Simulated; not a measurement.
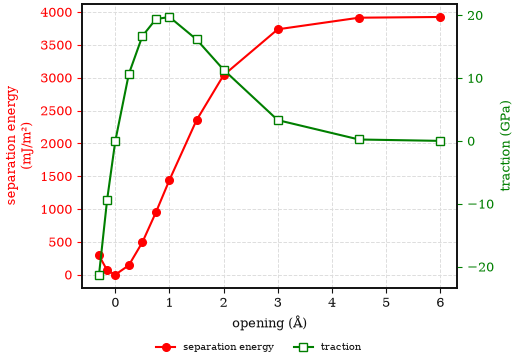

The picture above shows the separation energy and traction against opening for Ti₂C, space group R-3m (No. 166).

Cell as given: a = 3.053 Å, b = 3.053 Å, c = 14.318 Å, α = 90.00°, β = 90.00°, γ = 60.00°; 9 atoms.

How it was computed, with an electronic-structure code: rigid opening of a crystal across a plane by lengthening cell vector c along the normal, one cut a cell, unrelaxed, by plane-wave density functional theory with PAW datasets, free energies less that of the undisturbed cell; scalar-relativistic. Level: PBEsol, no spin polarisation.

- wave cutoff: 420 eV
- k mesh: 17×17×4
- occupations: Gaussian
- smearing width: 0.15 eV
- k shift: (0, 0, 0) (mesh steps)
- start: relaxed
- height of the cut: 0 (fraction of cell vector c)

Give the values behind the plot as a table.

```tsv
opening (Å)	separation energy (mJ/m²)	traction (GPa)
-0.30	293.1	-21.27
-0.15	67.2	-9.33
0.00	0.0	-0.05
0.25	143.4	10.63
0.50	492.9	16.66
0.75	949.1	19.37
1.00	1441.9	19.71
1.50	2352.0	16.14
2.00	3038.2	11.32
3.00	3736.9	3.31
4.50	3913.6	0.23
6.00	3924.6	0.01
```

Timing: 12 of the runs behind this (PBEsol single point; inputs of 9 atoms) took 17 to 24 s of wall time each (median 19 s), on 2 threads of Arm Neoverse V2. Launch command: `dft run input.yaml --threads 2 --pin off --max-ram 5120MiB --backend cpu --events-out ev --progress --plain --runs-dir out`. The hosts were shared, and the program was a development build.
